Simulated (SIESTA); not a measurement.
System: ZnSnO₃ (space group R3c).

How it was computed, with SIESTA 5.4.2: DFT in numerical atomic orbitals with pseudopotentials, no spin polarisation; energies at scaled volumes of the given cell, shape and fractions fixed, counted from the fit's minimum, third-order Birch-Murnaghan fit. All runs: no spin polarisation.

```json
{"setting": "occupations", "value": "Fermi–Dirac"}
{"setting": "smearing width", "value": "0.05 eV"}
{"setting": "potentials", "value": "PseudoDojo 0.4 standard, converted to PSML, two zetas on semicore shells"}
```

Settings that differ: PBE: k mesh 6×6×6; LDA: k mesh 4×4×4.

Predict the pressure against volume, with one curve for each functional. The cases: PBE; LDA.

The fitted equilibrium volumes, smallest first, are LDA 11.169, PBE 11.954 Å³/atom. The fitted bulk moduli, smallest first, are PBE 165.8, LDA 203.0 GPa. For PBE, the pressure falls from 15.78 GPa at volume 11.05 Å³/atom to −6.24 GPa at 12.46 Å³/atom, and changes sign near 11.95 Å³/atom. For LDA, the pressure falls from 2.21 GPa at volume 11.05 Å³/atom to −14.70 GPa at 12.23 Å³/atom, and changes sign near 11.17 Å³/atom.

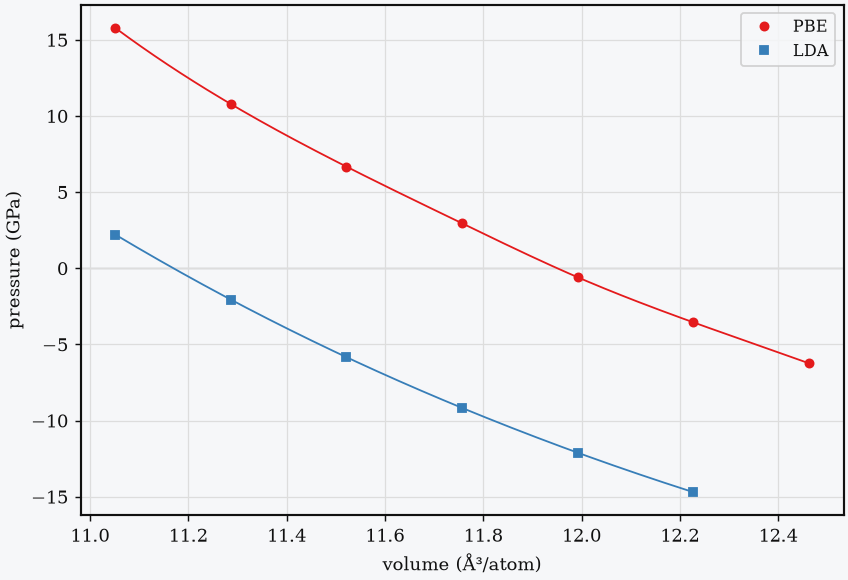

Caveats: mulliken charges of long orbitals; short basis over semicore shells; valence orbitals made in semicore potential; shape and atomic fractions are frozen while scaling, which makes layered, chain and framework solids too stiff.

Wall times with 10 atoms in the input: PBE single point (7 runs), 2.5 to 3.2 min each; LDA single point (6 runs), 9 to 12 min each; PBE equation of state, 20 min; LDA equation of state, 60 min. They ran on one thread of Intel Xeon 6975P-C (Granite Rapids) or Intel Xeon at 2.5 GHz (Skylake/Cascade Lake). This isn't a like-for-like benchmark. The hosts were shared with other jobs.
